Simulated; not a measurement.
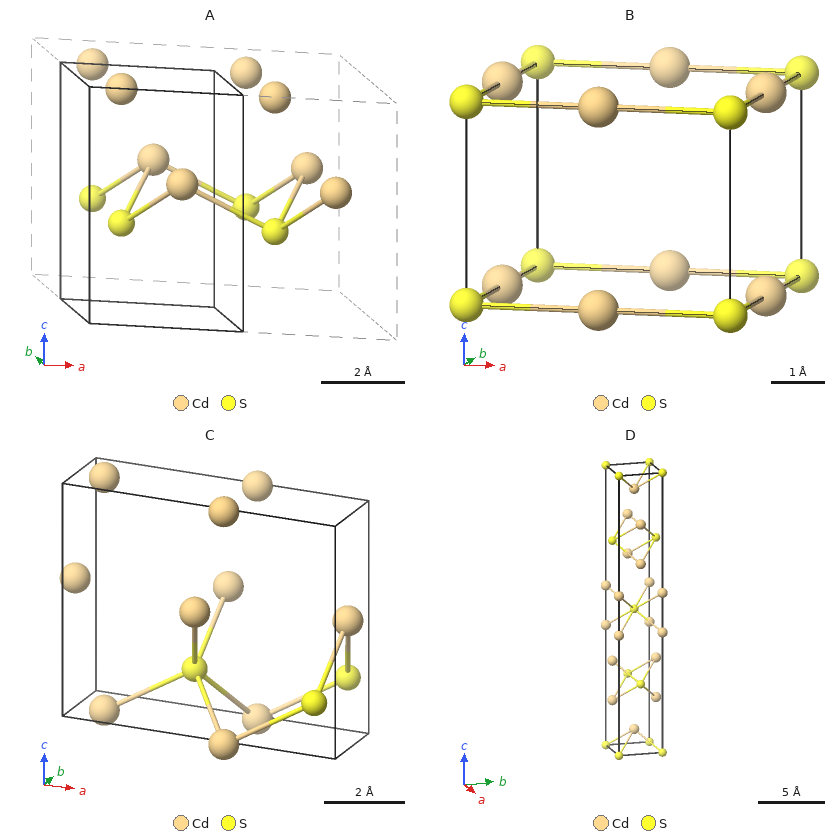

Four structures of Cd₂S, each relaxed to rest (conventional cells in solid outline, small ones repeated, each panel with its own scale). Method: DFT PBE, scalar-relativistic, plane waves, PAW, without spin polarisation.

### Give the type and space group of each panel.

A: 3 atoms a cell on a primitive hexagonal lattice, P3m1; B: 3 atoms a cell on a primitive tetragonal lattice, P4/mmm; C: 6 atoms a cell on a base-centred monoclinic lattice, Cm; D: 12 atoms a cell on a body-centred tetragonal lattice, I4_1/amd.

### Rank them by energy, lowest first.

C, then A (+72 meV/atom), D (+199 meV/atom) and B (+514 meV/atom), energies at zero smearing.

### Collect the results in a table.

| panel | structure | E − E(lowest) (meV/atom) | volume (Å³/atom) | gap (eV) |
| --- | --- | --- | --- | --- |
| C | Cm | 0 | 26.9 | 0.26 |
| A | P3m1 | 72 | 26.3 | 0.12 |
| D | I4_1/amd | 199 | 22.3 | metal |
| B | P4/mmm | 514 | 35.3 | metal |

Some of these may be structure types tried for this composition rather than known phases, and the most stable form need not be among them. Gaps are taken on the k-mesh, the band path or extra points of each run.

Time and hardware: 4 timed runs behind this (PBE cell relaxation; inputs of 3 to 6 atoms) took 21 s to 6.4 min of wall time each, on one thread of AMD EPYC 9B45 (Zen 5) or Intel Xeon Platinum 8259CL (Skylake/Cascade Lake). The hosts were shared with other jobs. The program was a development build.
